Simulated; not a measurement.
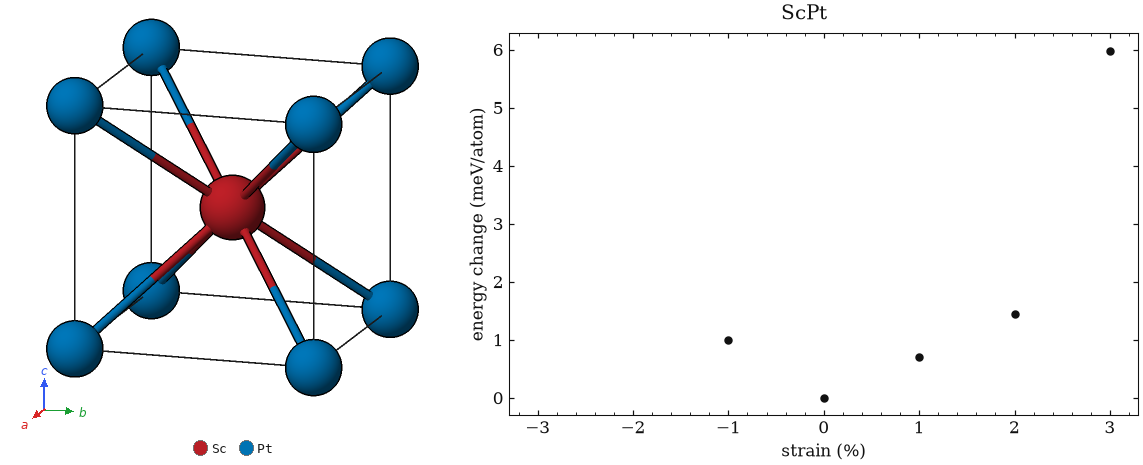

The plot gives the computed energy change against strain for ScPt, space group Pm-3m (No. 221). The cell is drawn beside the plot.

The given structure:
```
CELL_PARAMETERS angstrom
3.28439 0.00000 0.00000
0.00000 3.28439 0.00000
0.00000 0.00000 3.28439
ATOMIC_POSITIONS crystal
Sc 0.50000 0.50000 0.50000
Pt 0.00000 0.00000 0.00000
```

Computed with an electronic-structure code: energy, stress and cell of a relaxed crystal along a series of strains, atoms and what the cell freedom names relaxed within the symmetry; plane waves with PAW datasets, Γ-centred k mesh; energies extrapolated to zero smearing. Level: r2SCAN, no spin polarisation.

- wave cutoff: 500 eV
- k mesh: 12×12×12
- occupations: Gaussian
- smearing width: 0.1 eV
- strain kind: biaxial in the ab plane
- cell freedom: length and tilt of c free

The points at strain −3 % and −2 % are left out of the plot. What values does the calculation give there?

| strain (%) | energy change (meV/atom) |
| --- | --- |
| −3 | 13.96 |
| −2 | 5.02 |

Keep in mind: given cell holds a small stress on this mesh.

Wall time of the runs with 2 atoms in the input: r2SCAN single point, 4.1 s; r2SCAN cell relaxation (6 runs), 27 to 40 s each. They ran on one thread (processor not recorded). Each time covers all that its run computed. The program was a development build.
